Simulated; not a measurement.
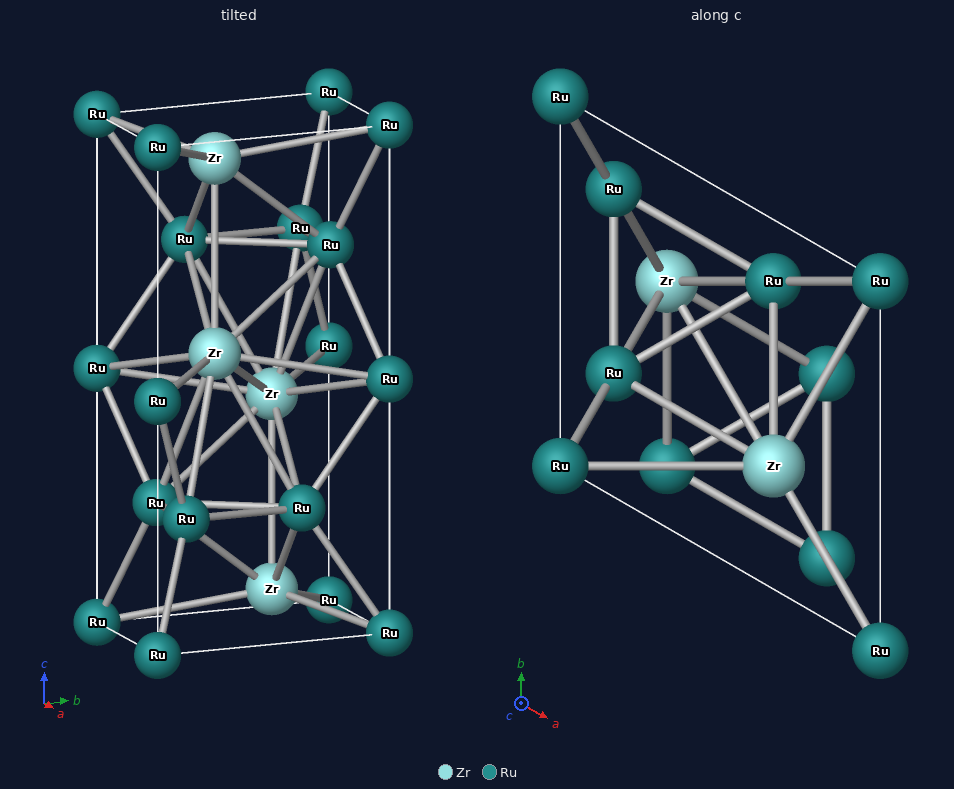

The image is a ball-and-stick drawing of a crystal, viewed slightly off an axis and along the c axis. The lines enclose the conventional unit cell; boundary atoms appear with their images. Cell: a = 5.15 Å, b = 5.15 Å, c = 8.53 Å, α = 90.00°, β = 90.00°, γ = 120.00°.

The geometry is that of a structure as deposited in the Crystallography Open Database, scaled to 100.7 % of the listed volume, without relaxation. It was run through an electronic-structure code as a DFT input.

In words:

The formula is ZrRu₂. Space group: P6_3/mmc (No. 194). Lattice: primitive hexagonal. In the cell are 4 Zr, 8 Ru, which makes 4 formula units. Zr is surrounded by twelve Ru and four Zr (about 3.0 Å to Ru, 3.1 to 3.3 Å to Zr). About every Ru there are six Zr and six Ru (about 3.0 Å to Zr, 2.6 Å to Ru). The bonds build a three-dimensional framework.

Electronic-structure method: DFT, PAW plane waves, PBEsol, spin-orbit. Parameters: a 420 eV plane-wave basis, k-points on a 7×7×4 grid, Fermi-Dirac smearing of 0.1 eV, no moments seeded, so the run stays non-magnetic, spinor wavefunctions.

Metal or not?

No gap: in this calculation bands cross the Fermi level.

What net charge does each kind of atom have (Bader)?

Zr +1.43 e; Ru -0.72 e.

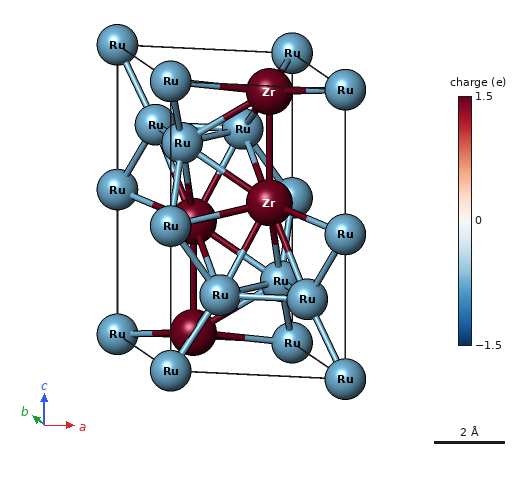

The atoms coloured by those charges. The run's cell of 12 atoms is drawn.

Can this geometry be taken as optimised?

No. The largest force is 0.84 eV/Å, on Ru. The pressure is -3.7 GPa, so the cell would contract.

Cost: the run behind this (12 atoms in its input) took 3.9 min of wall time on 4 threads (processor not recorded). The program was a development build.
